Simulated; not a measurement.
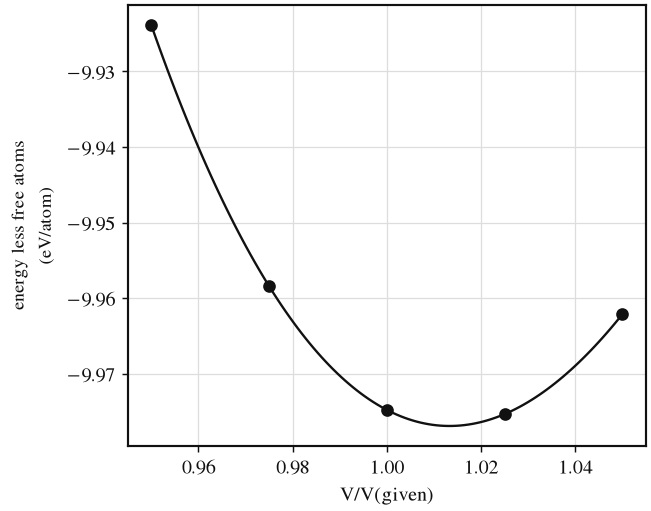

The figure shows the energy less free atoms against V/V(given).

Computed with an electronic-structure code: periodic Kohn-Sham DFT of a crystal at fixed atoms, scaled to the stated factor times the given cell; pressure positive in compression, energy less spherical unpolarised free atoms. Level: PBE.

> For which of these solids was it computed?
A. Zn, P6_3/mmc (No. 194), 15.2 Å³/atom
B. TiRu, Pm-3m (No. 221), 14.4 Å³/atom
C. WN, P-6m2 (No. 187), 10.2 Å³/atom

C, WN: energy less free atoms from −9.9753 eV/atom to −9.9239 eV/atom, V0 10.37 Å³/atom, B0 372 GPa. The others give: TiRu, energy less free atoms from −8.7282 eV/atom to −8.6983 eV/atom, V0 14.62 Å³/atom, B0 215 GPa; Zn, energy less free atoms from −1.1069 eV/atom to −1.0976 eV/atom, V0 15.14 Å³/atom, B0 73.9 GPa.

For WN, limits of the calculation: no spin-orbit coupling on heavy atoms; the atomic fractions, and in a volume scan the shape, are frozen while scaling, which makes layered, chain and framework solids too stiff.

For Zn, limits of the calculation: the atomic fractions, and in a volume scan the shape, are frozen while scaling, which makes layered, chain and framework solids too stiff.

Timing: 15 timed runs behind this (inputs of 2 atoms) took 7.1 s to 2.1 min of wall time each (median 13 s), on one thread (processor not recorded). The program was a development build.
